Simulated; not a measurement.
Read the following structure.

```cif
data_structure
_symmetry_space_group_name_H-M 'P 1'
_symmetry_Int_Tables_number 1
_cell_length_a 4.1010
_cell_length_b 4.1010
_cell_length_c 4.9856
_cell_angle_alpha 90.000
_cell_angle_beta 90.000
_cell_angle_gamma 120.000
_cell_volume 72.62
loop_
_atom_site_label
_atom_site_type_symbol
_atom_site_fract_x
_atom_site_fract_y
_atom_site_fract_z
_atom_site_occupancy
Al1 Al 0.00000 0.00000 0.00000 1
Al2 Al 0.33333 0.66667 0.35171 1
Al3 Al 0.66667 0.33333 0.64829 1
Cu1 Cu 0.33333 0.66667 0.84284 1
Cu2 Cu 0.66667 0.33333 0.15716 1
```

Say what kind of structure these coordinates give.

The solid is Al3Cu2. The atoms follow space group P-3m1 (No. 164); the Bravais lattice is primitive hexagonal. With Z = 1, the cell contains 3 Al, 2 Cu. By contacts within bonding range, the coordination numbers are Al 6 to 8 (mean 7.3) and Cu 8. Some metal-metal contacts may not be counted.

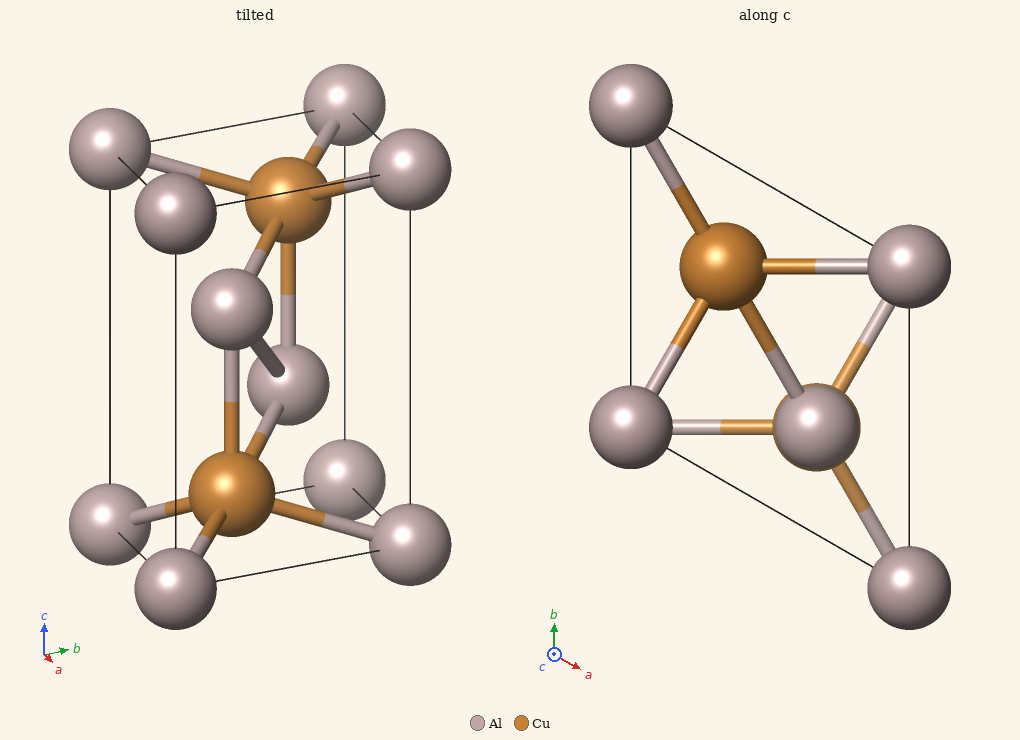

An orthographic ball-and-stick view of the structure, slightly off an axis and along the c axis. Lines trace the edges of the conventional unit cell. Colours: aluminium light grey, copper orange.

The initial geometry was a structure listed in the Materials Project. The atoms were relaxed in a fixed cell with DFT PBEsol, scalar-relativistic, plane waves, PAW.

A run of the PBEsol elastic-constant calculation behind this (5 atoms in its input) took 15 min of wall time on one thread of Arm Neoverse V2, with a peak memory of 0.83 GiB. Command: `dft run input.yaml --threads 1 --pin off --max-ram 3072MiB --backend cpu --events-out ev --progress --plain --runs-dir out`. The host was shared, and the program was a development build.
